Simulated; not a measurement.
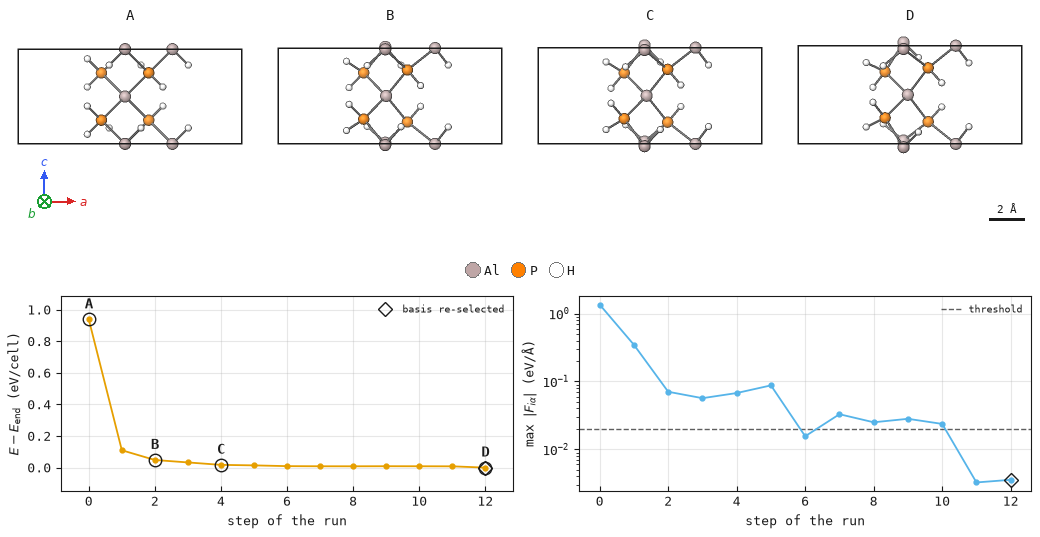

Frames of a relaxation of a wire of composition AlPH$_{3}$, marked on the history of the run. The picture is a ball-and-stick view of the cell of the calculation, with the vacuum cut short, seen along the b axis.

Case: wire along [0 0 1], 8 atoms a period, capped with H.

Method: DFT PBE, scalar-relativistic, plane waves, PAW. Set-up: plane-wave cutoff 420 eV; k-point mesh 1 × 1 × 6; occupations gaussian; smearing width 0.05 eV; no spin polarisation; cell relaxed at fixed a, b, alpha, beta, gamma; force threshold 0.02 eV/Å; at most 45 steps.

> Describe the path.

The largest moves relative to the centre of the atoms, 0.49 Å, are those of H atoms. By element the largest moves are H 0.49 Å, Al 0.28 Å, P 0.26 Å. Along the periodic axis the drawn cell goes c 5.507 → 5.708 Å (+3.7 %). Some distances before and after: Al–P 2.385 → 2.469 Å, Al–P 2.385 → 2.443 Å, Al–P 2.385 → 2.422 Å, Al–P 2.385 → 2.361 Å. Among the angles between lasting bonds that change: H–Al–H 109.5° → 123.3°, P–Al–P 109.5° → 97.7°, Al–P–Al 109.5° → 120.5°. The energy falls by 0.938 eV per cell of the calculation in 11 accepted moves (12 points after the start). Largest force component: 1.4 eV/Å at the start, 0.0036 eV/Å at the end. The SCF was repeated once at an unchanged geometry on a basis and grid sized afresh for the cell, which shifted the energy by 8.2 meV per cell of the calculation at most. Energy changes below include the shifts from bases selected anew. From step 0 to 2: H atoms move most (0.29 Å), energy −0.890 eV per cell of the calculation. From step 2 to 4: H atoms move most (0.22 Å), energy −30.8 meV per cell of the calculation. From step 4 to 12: H atoms move most (0.24 Å), energy −17.5 meV per cell of the calculation.

```
step  E − E(0), meV/atom  largest force component, eV/Å                      note
   0                0.00                         1.3503                          
   1              -41.42                         0.3458                          
   2              -44.51                         0.0705                          
   3              -45.28                         0.0567                          
   4              -46.05                         0.0675                          
   5              -46.21                         0.0875                          
   6              -46.45                         0.0156                          
   7              -46.49                         0.0329                          
   8              -46.50                         0.0251                          
   9              -46.47                         0.0282                          
  10              -46.49                         0.0237                          
  11              -46.51                         0.0033                          
  12              -46.92                         0.0036  same geometry, new basis
```

A run of the PBE cell relaxation behind this (20 atoms in its input) took 2.3 min (wall time) on 4 threads of Arm Neoverse V1, with a peak memory of 1.6 GiB. Launch command: `dft run input.yaml --threads 4 --pin off --max-ram 11264MiB --backend cpu --events-out ev --progress --plain --runs-dir out`. The host was shared with other jobs. The program was a development build.
